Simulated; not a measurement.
## YSi: 7 runs along one coordinate

System: YSi (4 atoms in the cell).
Method: Kohn-Sham DFT of a periodic cell, BLYP, built-in PAW, no spin polarisation.

The 7 runs differ only in the geometry, by an even scaling of the cell at fixed fractional positions. The structure derives from a Materials Project entry.

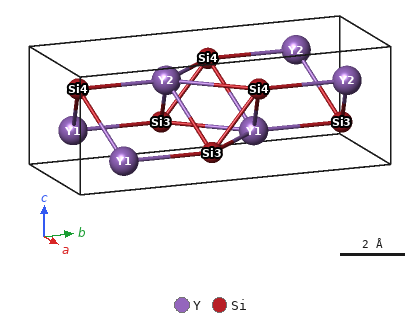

Figure 1. The structure of run 4 (ball-and-stick view of the cell 2 times as large as that of the calculation, set on its symmetry axes, seen slightly off an axis; atoms are numbered from 1 in the order of the input).

### Input of run 4
```yaml
crystal:
  lattice:
    - [2.1432990152, -5.2837738283, 0.0]
    - [2.1432990152, 5.2837738283, 0.0]
    - [0.0, 0.0, 3.83365494]
  atoms:
    - { symbol: "Y", position: [0.85937218, 0.14062782, 0.25] }
    - { symbol: "Y", position: [0.14062782, 0.85937218, 0.75] }
    - { symbol: Si, position: [0.57552388, 0.42447612, 0.25] }
    - { symbol: Si, position: [0.42447612, 0.57552388, 0.75] }
hamiltonian:
  xc: blyp
  pseudopotentials: { kind: paw }
kpoints:
  mp_grid: { grid: [7, 7, 7] }
scf:
  occupations: { method: fermi_dirac, width: 0.05 }
output:
  forces: true
  stress: true
  eigenvalues: true
```

Command:
```bash
dft run input.yaml --threads 2 --pin off --max-ram 5120MiB --backend cpu --events-out ev --progress --plain --runs-dir out
```

Lattice vectors (Å) and fractional positions of run 4:
```
   2.143299   -5.283774    0.000000
   2.143299    5.283774    0.000000
   0.000000    0.000000    3.833655
Y   0.859372  0.140628  0.250000
Y   0.140628  0.859372  0.750000
Si  0.575524  0.424476  0.250000
Si  0.424476  0.575524  0.750000
```

Run 3 differs from it as follows:
```diff
-    - [2.1432990152, -5.2837738283, 0.0]
-    - [2.1432990152, 5.2837738283, 0.0]
-    - [0.0, 0.0, 3.83365494]
+    - [2.1289140246, -5.2483111905, 0.0]
+    - [2.1289140246, 5.2483111905, 0.0]
+    - [0.0, 0.0, 3.807924937]
```

### Results, with one run withheld

| run | volume per atom (Å³) | free energy per atom, from the lowest run given (meV) | pressure (GPa) |
| --- | --- | --- | --- |
| 1 | 20.405 | 62.57 | 10.09 |
| 2 | 20.839 | 38.60 | 7.64 |
| 3 | 21.273 | ? | ? |
| 4 | 21.708 | 8.98 | 3.43 |
| 5 | 22.142 | 2.16 | 1.63 |
| 6 | 22.576 | 0.00 | −0.01 |
| 7 | 23.010 | 2.05 | −1.48 |

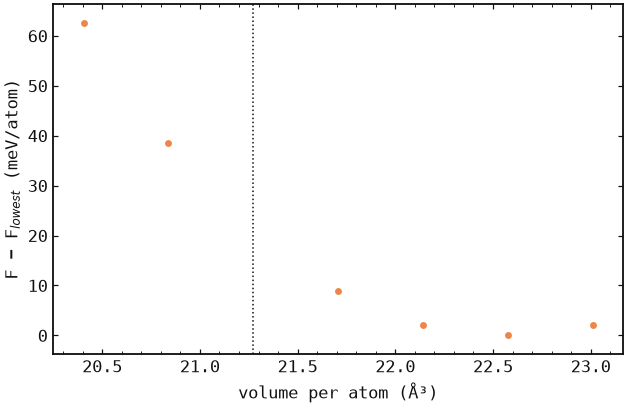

Figure 2. Free energy per atom of the runs given; the dotted line marks run 3.

What should run 3 give?

A cubic polynomial in V^(−2/3) (the Birch–Murnaghan form), fitted to the 6 runs given, misses them by at most 0.01 meV per atom. With x = V^(−2/3) − 0.12835 Å⁻², it reads F = 8.1494 + 5169.2 x + 8.2242e+05 x² + 7.1711e+05 x³ (meV per atom). At run 3 it gives 20.95 meV per atom, and the run itself gives 20.94. The slope of the fit gives a pressure −dF/dV of 5.43 GPa there, and the run prints 5.43 GPa. The fit has its minimum at 22.575 Å³ per atom, where V d²F/dV² gives 80.6 GPa. Cell shape and fractional positions are held, so this is the stiffness under even scaling; the relaxed bulk modulus wasn't computed.

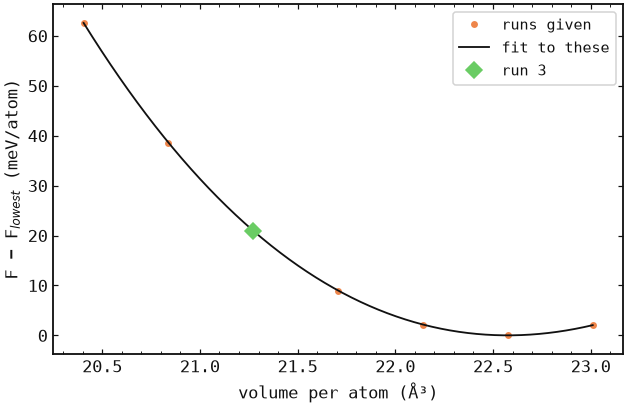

Figure 3. The fit and the withheld run.

### Output, shortened to warnings, some set-up lines, iterations and results (run 3)
```
Basis set: ecut = 420 eV, 1683 PW (Γ), exchange–correlation on 80×80×54 points (8 copies of the dense FFT grid, shifted against one another)
Symmetry: 8 space group operations
k-points: 64 of 343
Initial density: superposition of atomic densities (neutral atoms: chi_scale 0, normalization atom), corrected by the library's trained network
[...]
SCF iter   1: F=—  HF=-9004.129212 eV  |F-HF|=—  |Δ(HF+E_count)|=         —  Δρ=7.80e-3  dr2=8.94e-2  ethr=1.77e-3  ⟨swp⟩=5.9  Hψ=6360  notcnv=0
SCF iter   2: F=—  HF=-9004.109721 eV  |F-HF|=—  |Δ(HF+E_count)|=   1.95e-2  Δρ=4.51e-3  dr2=2.96e-2  ethr=2.98e-4  ⟨swp⟩=1.5  Hψ=1774  notcnv=0
SCF iter   3: F=—  HF=-9004.101832 eV  |F-HF|=—  |Δ(HF+E_count)|=   7.89e-3  Δρ=6.91e-4  dr2=4.18e-4  ethr=9.88e-5  ⟨swp⟩=2.0  Hψ=1920  notcnv=0
SCF iter   4: F=—  HF=-9004.101832 eV  |F-HF|=—  |Δ(HF+E_count)|=   8.90e-8  Δρ=1.48e-4  dr2=2.36e-5  ethr=1.39e-6  ⟨swp⟩=2.0  Hψ=1654  notcnv=0
SCF iter   5: F=—  HF=-9004.101840 eV  |F-HF|=—  |Δ(HF+E_count)|=   7.94e-6  Δρ=4.17e-5  dr2=1.69e-6  ethr=7.86e-8  ⟨swp⟩=3.0  Hψ=2104  notcnv=0
SCF iter   6: F=-9004.101841 eV  HF=-9004.101841 eV  |F-HF|=2.97e-8  |Δ(HF+E_count)|=   9.85e-7  Δρ=8.71e-6  dr2=9.36e-8  ethr=3.33e-10  ⟨swp⟩=3.4  Hψ=5334  notcnv=0
SCF 1 converged in 6 iterations: F = -9004.101841 eV  dr2 = 9.36e-8
SCF converged after 6 iterations
Free energy (F): -9004.101841 eV
Harris-Foulkes:  -9004.101841 eV  (|F-HF|=2.97e-8)
Internal energy: -9004.078718 eV  (E = F + TS)
E sigma→0 (E₀):  -9004.090280 eV
Entropy (-TS):   -0.023123 eV (-5.781 meV/atom)
Fermi energy:    11.271535 eV
--- Per-component energies (eV) ---
  E_band       = -154.344750
  E_kinetic    = 698.915847
  E_local      = -1179.345741  (includes V_loc(G=0)·N_el)
  E_nonlocal   = 154.455424
  E_hartree    = 385.551181
  E_xc         = -453.423009
  E_vxc        = -486.419398  (∫ρ·V_xc dr)
  E_paw        = -6716.685909  (= ΣΔE_a)
  E_vpaw       = -113.053141  (= ΣTr[D̂ρ^β])
  E_aug_tail   = 0.000017  (compensation charges beyond the density's cutoff)
  E_ewald      = -1893.730578
  E_core_change = 0.184050  (= ΣΔE_core)
  E_smearing   = -0.023123  (= −TS)
  E_closure    = -0.000000  (closes the sum)
  Σ components = -9004.101841   (vs F -9004.101841, Δ=0.00e0)
--- Forces (eV/Å), atoms counted from 1 ---
  atom   1  Y      0.00000000     0.06329350     0.00000000
  atom   2  Y     -0.00000000    -0.06329350     0.00000000
  atom   3  Si     0.00000000    -0.21692657     0.00000000
  atom   4  Si    -0.00000000     0.21692657     0.00000000
  max |Σ_I F_I| component: 0.00e0 eV/Å
--- Stress (GPa, compression-positive) ---
        5.471630      -0.000000      -0.000000
       -0.000000       4.946851       0.000000
       -0.000000       0.000000       5.874783
  P = ⅓ Tr σ = 5.4311 GPa (54.311 kbar)
```

Notes: Points of doubt noted for this run: forces on files of another functional.

Time and hardware: 7 timed runs behind this (BLYP single point; inputs of 4 atoms) needed 6.3 to 8.4 s of wall time each (median 8 s), on 2 threads of Intel Xeon at 2.5 GHz (Skylake/Cascade Lake). The hosts were shared with other jobs. The program was a development build.
